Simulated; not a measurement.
**What a change does: single-point calculation on ZrO2**

System: ZrO2 (P4₂/nmc, 6 atoms in the cell).
Method of run 1: DFT, RPBE, plane waves, PAW, Ueff = 5 eV on Zr d, no spin polarisation.

The structure derives from an entry of the Crystallography Open Database. Text and figures count atoms from 1; the logs count them from 0 in places.

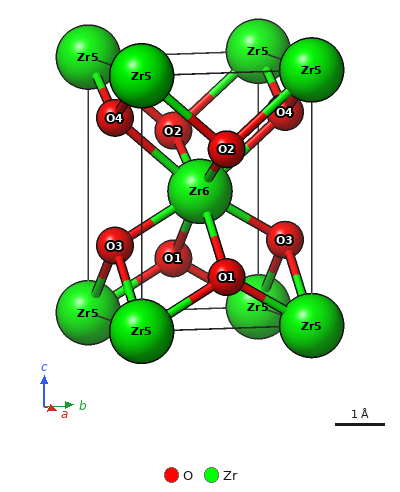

**Figure 1.** The structure (ball-and-stick view of the cell of the calculation, seen slightly off an axis; atoms are numbered from 1 in the order of the input). Near neighbours in the crystal (not all of them lie inside the picture): O has 4 Zr at 2.12 to 2.42 Å; Zr has 8 O at 2.12 to 2.42 Å.

**The input, run 1**
```yaml
crystal:
  lattice:
    - [3.67027, 0.0, 0.0]
    - [0.0, 3.67027, 0.0]
    - [0.0, 0.0, 5.296081]
  atoms:
    - { symbol: O, position: [0.0, 0.5, 0.201] }
    - { symbol: O, position: [0.0, 0.5, 0.701] }
    - { symbol: O, position: [0.5, 0.0, 0.299] }
    - { symbol: O, position: [0.5, 0.0, 0.799] }
    - { symbol: Zr, position: [0.0, 0.0, 0.0] }
    - { symbol: Zr, position: [0.5, 0.5, 0.5] }
  symmetry: { tolerance: 0.0003 }
kpoints:
  mp_grid: { grid: [5, 5, 4], shift: [0, 0, 0] }
magnetization:
  spin_polarized: false
scf:
  occupations: { method: fermi_dirac, width: 0.0551 }
hamiltonian:
  pseudopotentials: { kind: paw }
  xc: rpbe
  hubbard: { sites: [{ species: Zr, l: d, u_eff: 5.0 }], double_counting: fll }
basis:
  ecutwfc: 420
output:
  forces: true
  stress: true
  eigenvalues: true
```

Launched with:
```bash
dft run input.yaml --threads 1 --pin off --max-ram 2560MiB --backend cpu --events-out ev --progress --plain --runs-dir out
```

Hardware: 1 thread of Intel Xeon @ 2.90GHz (Ice Lake), 176 GiB of memory available, shared host.

**Output, shortened to warnings, some set-up lines, iterations and results (run 1)**
```
Basis set: ecut = 420 eV, 1409 PW (Γ), exchange–correlation on 50×50×72 points (8 copies of the dense FFT grid, shifted against one another)
Symmetry: 16 space group operations
k-points: 18 of 100
Initial density: superposition of atomic densities (chi_scale 0.1, normalization cell, long waves of neutral atoms under a Hubbard term (reshape's long-wave potential 0.00 eV rms, cloud 2.41 Å wide))
[...]
SCF iter   1: F=—  HF=-10660.658105 eV  |F-HF|=—  |Δ(HF+E_count)|=         —  Δρ=7.46e-2  dr2=4.32e0  ethr=3.10e-3  ⟨swp⟩=4.8  Hψ=2166  notcnv=0
SCF iter   2: F=—  HF=-10660.113283 eV  |F-HF|=—  |Δ(HF+E_count)|=   5.45e-1  Δρ=4.06e-2  dr2=5.66e-1  ethr=3.10e-3  ⟨swp⟩=2.0  Hψ=1045  notcnv=0  defer=35
SCF iter   3: F=—  HF=-10660.205068 eV  |F-HF|=—  |Δ(HF+E_count)|=   9.18e-2  Δρ=1.99e-2  dr2=2.11e-1  ethr=1.18e-3  ⟨swp⟩=2.0  Hψ=578  notcnv=0  defer=35
SCF iter   4: F=—  HF=-10660.289759 eV  |F-HF|=—  |Δ(HF+E_count)|=   8.47e-2  Δρ=2.64e-3  dr2=5.52e-3  ethr=4.40e-4  ⟨swp⟩=2.1  Hψ=809  notcnv=0  defer=35
SCF iter   5: F=—  HF=-10660.298199 eV  |F-HF|=—  |Δ(HF+E_count)|=   8.44e-3  Δρ=6.33e-4  dr2=2.80e-4  ethr=1.15e-5  ⟨swp⟩=2.0  Hψ=849  notcnv=0  defer=35
SCF iter   6: F=—  HF=-10660.299034 eV  |F-HF|=—  |Δ(HF+E_count)|=   8.35e-4  Δρ=2.23e-4  dr2=2.92e-5  ethr=5.84e-7  ⟨swp⟩=2.0  Hψ=792  notcnv=0  defer=35
SCF iter   7: F=—  HF=-10660.299114 eV  |F-HF|=—  |Δ(HF+E_count)|=   8.05e-5  Δρ=4.36e-5  dr2=1.15e-6  ethr=6.08e-8  ⟨swp⟩=2.0  Hψ=936  notcnv=0  defer=35
SCF iter   8: F=-10660.299118 eV  HF=-10660.299118 eV  |F-HF|=8.50e-8  |Δ(HF+E_count)|=   3.34e-6  Δρ=6.25e-6  dr2=2.74e-8  ethr=2.08e-10  ⟨swp⟩=10.2  Hψ=2682  notcnv=0
SCF 1 converged in 8 iterations: F = -10660.299118 eV  dr2 = 2.74e-8
SCF converged after 8 iterations
Free energy (F): -10660.299118 eV
Harris-Foulkes:  -10660.299118 eV  (|F-HF|=8.50e-8)
Internal energy: -10660.299118 eV  (E = F + TS)
E sigma→0 (E₀):  -10660.299118 eV
Fermi energy:    13.508659 eV
--- Per-component energies (eV) ---
  E_band       = -169.413891
  E_kinetic    = 1371.435087
  E_local      = -2427.343069  (includes V_loc(G=0)·N_el)
  E_nonlocal   = 335.179125
  E_hartree    = 802.962134
  E_xc         = -625.146281
  E_vxc        = -764.917917  (∫ρ·V_xc dr)
  E_hubbard    = 7.483741  (on-site DFT+U / exact-exchange correction)
  E_vhub       = 5.536595  (the Hubbard potential's part of the band-sum identity)
  E_paw        = -6555.301747  (= ΣΔE_a)
  E_vpaw       = -295.237979  (= ΣTr[D̂ρ^β])
  E_aug_tail   = 0.009974  (compensation charges beyond the density's cutoff)
  E_ewald      = -3569.339223
  E_core_change = -0.238860  (= ΣΔE_core)
  E_smearing   = -0.000000  (= −TS)
  E_closure    = 0.000000  (closes the sum)
  Σ components = -10660.299118   (vs F -10660.299118, Δ=0.00e0)
--- Forces (eV/Å), atoms counted from 1 ---
  atom   1  O     -0.00000000     0.00000000     0.04816659
  atom   2  O      0.00000000     0.00000000     0.04816659
  atom   3  O     -0.00000000     0.00000000    -0.04816659
  atom   4  O      0.00000000     0.00000000    -0.04816659
  atom   5  Zr     0.00000000     0.00000000     0.00000000
  atom   6  Zr     0.00000000     0.00000000    -0.00000000
  max |Σ_I F_I| component: 7.63e-17 eV/Å
--- Stress (GPa, compression-positive) ---
        1.573550       0.000000       0.000000
        0.000000       1.573550       0.000000
        0.000000       0.000000       2.354482
  P = ⅓ Tr σ = 1.8339 GPa (18.339 kbar)
Occupation matrices written to [file]
```

For run 2 the input was changed thus:
```diff
-  xc: rpbe
-  hubbard: { sites: [{ species: Zr, l: d, u_eff: 5.0 }], double_counting: fll }
+  xc: pbe
```

Predict how the results change.

The total energies belong to different models, so their difference says nothing on which is more stable or more accurate. The gap on the mesh goes from 5.01 to 3.83 eV. The pressure goes from 1.83 to −8.34 GPa. The largest force goes from 0.048 to 0.291 eV/Å. The functional changes from RPBE to PBE. The SCF takes 6 iterations against 8. On the same kind of shared host run 2 took about 0.61 times as long. The two runs start from different initial densities, which also moves the count.

**Output, shortened to warnings, some set-up lines, iterations and results (run 2)**
```
Basis set: ecut = 420 eV, 1409 PW (Γ), exchange–correlation on 50×50×72 points (8 copies of the dense FFT grid, shifted against one another)
Symmetry: 16 space group operations
k-points: 18 of 100
Initial density: superposition of atomic densities (neutral atoms: chi_scale 0, normalization atom), corrected by the library's trained network
[...]
SCF iter   1: F=—  HF=-10647.759975 eV  |F-HF|=—  |Δ(HF+E_count)|=         —  Δρ=2.92e-3  dr2=1.46e-3  ethr=1.77e-3  ⟨swp⟩=4.8  Hψ=2211  notcnv=0
SCF iter   2: F=—  HF=-10647.759604 eV  |F-HF|=—  |Δ(HF+E_count)|=   3.71e-4  Δρ=1.51e-3  dr2=4.23e-4  ethr=3.03e-6  ⟨swp⟩=2.3  Hψ=1029  notcnv=0
SCF iter   3: F=—  HF=-10647.759816 eV  |F-HF|=—  |Δ(HF+E_count)|=   2.12e-4  Δρ=2.20e-4  dr2=2.25e-5  ethr=8.81e-7  ⟨swp⟩=2.2  Hψ=824  notcnv=0
SCF iter   4: F=—  HF=-10647.759792 eV  |F-HF|=—  |Δ(HF+E_count)|=   2.38e-5  Δρ=1.01e-4  dr2=7.70e-6  ethr=4.69e-8  ⟨swp⟩=2.0  Hψ=792  notcnv=0
SCF iter   5: F=—  HF=-10647.759794 eV  |F-HF|=—  |Δ(HF+E_count)|=   1.89e-6  Δρ=3.89e-5  dr2=1.03e-6  ethr=1.60e-8  ⟨swp⟩=2.0  Hψ=688  notcnv=0
SCF iter   6: F=-10647.759795 eV  HF=-10647.759795 eV  |F-HF|=9.01e-8  |Δ(HF+E_count)|=   7.94e-7  Δρ=1.47e-5  dr2=8.95e-8  ethr=2.08e-10  ⟨swp⟩=6.3  Hψ=2393  notcnv=0
SCF 1 converged in 6 iterations: F = -10647.759795 eV  dr2 = 8.95e-8
SCF converged after 6 iterations
Free energy (F): -10647.759795 eV
Harris-Foulkes:  -10647.759795 eV  (|F-HF|=9.01e-8)
Internal energy: -10647.759795 eV  (E = F + TS)
E sigma→0 (E₀):  -10647.759795 eV
Fermi energy:    12.317546 eV
--- Per-component energies (eV) ---
  E_band       = -183.466876
  E_kinetic    = 1365.702662
  E_local      = -2426.356617  (includes V_loc(G=0)·N_el)
  E_nonlocal   = 342.579879
  E_hartree    = 797.859173
  E_xc         = -621.293423
  E_vxc        = -762.066578  (∫ρ·V_xc dr)
  E_paw        = -6536.922213  (= ΣΔE_a)
  E_vpaw       = -299.061373  (= ΣTr[D̂ρ^β])
  E_aug_tail   = 0.009968  (compensation charges beyond the density's cutoff)
  E_ewald      = -3569.339223
  E_smearing   = -0.000000  (= −TS)
  E_closure    = 0.000000  (closes the sum)
  Σ components = -10647.759795   (vs F -10647.759795, Δ=0.00e0)
--- Forces (eV/Å), atoms counted from 1 ---
  atom   1  O      0.00000000     0.00000000    -0.29073399
  atom   2  O      0.00000000     0.00000000    -0.29073399
  atom   3  O      0.00000000     0.00000000     0.29073399
  atom   4  O      0.00000000     0.00000000     0.29073399
  atom   5  Zr     0.00000000     0.00000000     0.00000000
  atom   6  Zr     0.00000000     0.00000000    -0.00000000
  max |Σ_I F_I| component: 0.00e0 eV/Å
--- Stress (GPa, compression-positive) ---
       -9.050368       0.000000       0.000000
        0.000000      -9.050368       0.000000
        0.000000       0.000000      -6.930901
  P = ⅓ Tr σ = -8.3439 GPa (-83.439 kbar)
```

**The two runs side by side**

| quantity | run 1 | run 2 |
| --- | --- | --- |
| outcome | converged | converged |
| free energy per atom (eV) | −1776.7165 | −1774.6266 |
| gap on the mesh (eV) | 5.01 | 3.83 |
| pressure (GPa) | 1.83 | −8.34 |
| largest force (eV/Å) | 0.048 | 0.291 |
| SCF iterations | 8 | 6 |
| irreducible k-points | 18 | 18 |
| plane waves at Γ | 1409 | 1409 |
| wall time (shared host) | 3.7 s | 2.2 s |

For run 2: The cell is under a tension of 8.3 GPa at this level, so it is not at its volume of zero pressure.
